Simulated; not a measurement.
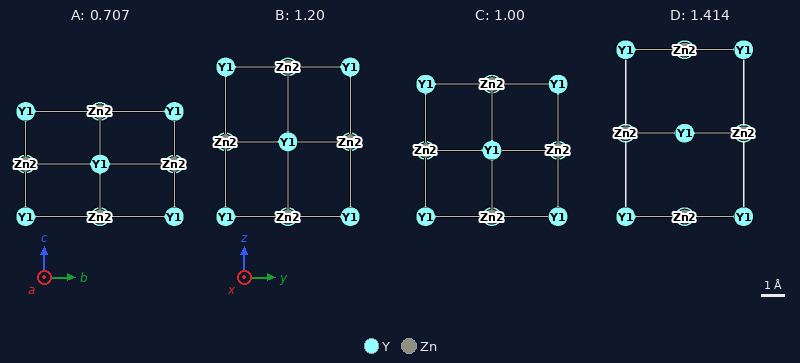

Energy scan for crystalline YZn (Fm-3m), in which the ratio of the cell's length along z to its lengths across, counted as 1 for the reference, is changed at fixed volume (a tetragonal or Bain path), with the atoms kept at their fractional coordinates. x, y and z are the Cartesian axes of the input. Style: ball-and-stick. Shown: the conventional cell (4 times the calculation's cell), along the a axis. Lengths and directions refer to the drawn axes.

Computed with DFT PBEsol, scalar-relativistic, plane waves, PAW. Settings: plane-wave cutoff 420 eV; k-point mesh 16 × 16 × 16; occupations gaussian; smearing width 0.15 eV; no spin polarisation. Energies (free energies at the smearing named) are counted from the cell as listed in its source, which wasn't relaxed.

Rank the frames from lowest to highest energy.

Answer. Lowest first: C (the relative ratio 1.00, 0 meV/atom), B (the relative ratio 1.20, 189 meV/atom), D (the relative ratio 1.414, 591 meV/atom), A (the relative ratio 0.707, 867 meV/atom). Over the whole scan: of the computed points the lowest is at the relative ratio 1.00, 0 meV/atom. The unrelaxed reference is under a pressure of −2.6 GPa. The distortion takes the space group from Fm-3m to I4/mmm. At the relative ratio 1.414 the cell of the drawing goes a 5.926 → 5.280 Å, b 5.926 → 5.280 Å, c 5.926 → 7.466 Å.

Timing: 5 of the runs behind this (PBEsol single point; inputs of 2 atoms) took 5.1 to 14 s of wall time each (median 12 s), on one thread (processor not recorded). The program was a development build.
